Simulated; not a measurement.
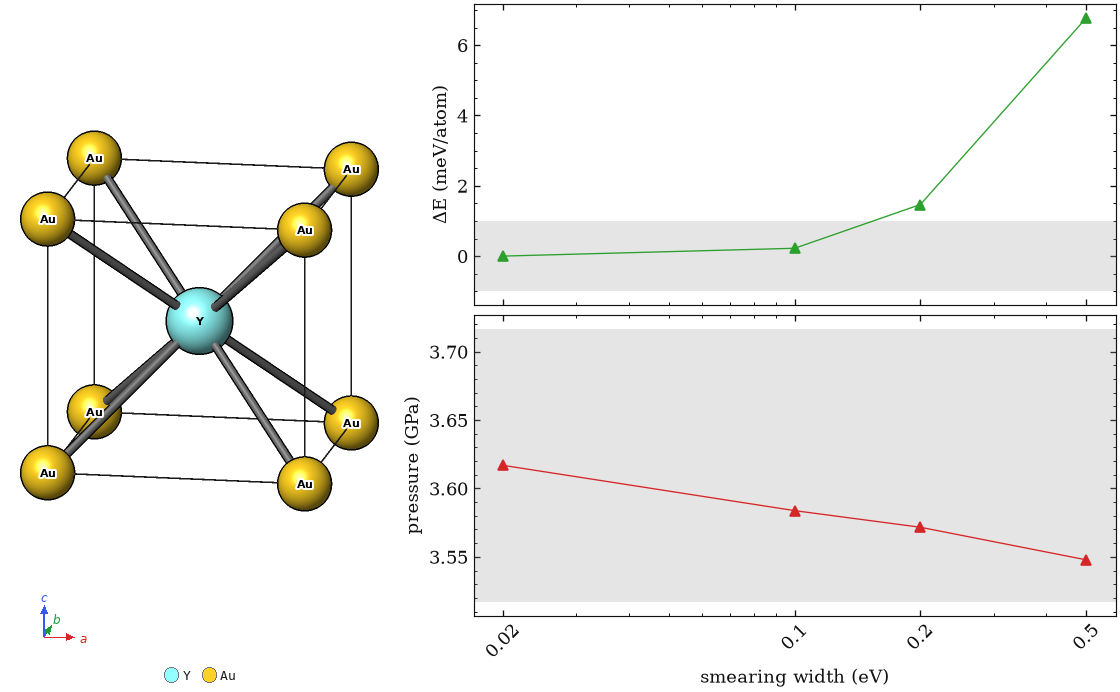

Beside the plot: the structure in its conventional cell.

Convergence test: the smearing width is varied and all else is held.
System: YAu (Pm-3m, 2 atoms in the cell).
Method: DFT PBE, scalar-relativistic, plane waves, PAW; cutoff 420 eV, 12×12×12 k-mesh, Methfessel–Paxton smearing.
ΔE is the free energy less its value at the smallest setting, 0.02 eV.
Dashed lines or grey bands mark the tolerance: 1 meV/atom and 0.1 GPa.

### What is enough for the free energy to 1 meV/atom?

The free energy is within 1 meV/atom of the smallest setting's value from 0.1 eV down. It is off by +6.8 meV/atom at 0.5 eV and +1.5 meV/atom at 0.2 eV.

### And the pressure, to 0.1 GPa?

The pressure is within 0.1 GPa of the smallest setting's value at every setting shown, 0.5 eV included. The largest deviation is 0.07 GPa.

Run times: 4 timed runs behind this (PBE single point; inputs of 2 atoms) needed 1.6 s of wall time each, on 2 threads (processor not recorded). The program was a development build.
